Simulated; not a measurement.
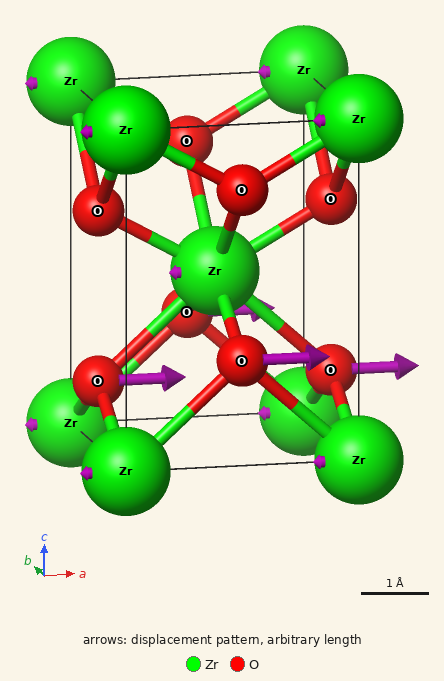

The lowest optical mode of solid ZrO$_{2}$, space group P4₂/nmc (No. 137), at the zone centre. The purple arrows give the relative displacements of the atoms. A ball-and-stick model of the cell of the calculation, seen slightly off an axis.

The calculation used an electronic-structure code, DFT PBE, scalar-relativistic, plane waves, PAW. Set-up: plane-wave cutoff 420 eV; k-point mesh 6 × 6 × 4; occupations gaussian; smearing width 0.05 eV; no spin polarisation.

Frequencies are those without the non-analytic (LO–TO) term.

Is the structure stable against all modes at this point?

Yes: this softest mode has a real frequency, and so have all others here. That speaks for this wave vector alone: the rest of the zone isn't judged here. This is the E_u mode (doubly degenerate; one member of the set is drawn) at 72 cm⁻¹, the lowest optical level, infrared-active by symmetry. All motion is along a; the kinetic energy is shared as O 86 %, Zr 14 %.

A run of the PBE phonon calculation behind this took 14 s of wall time on 2 threads of Intel Xeon Platinum 8488C (Sapphire Rapids), with a peak memory of 0.49 GiB. The host was shared, and the program was a development build.
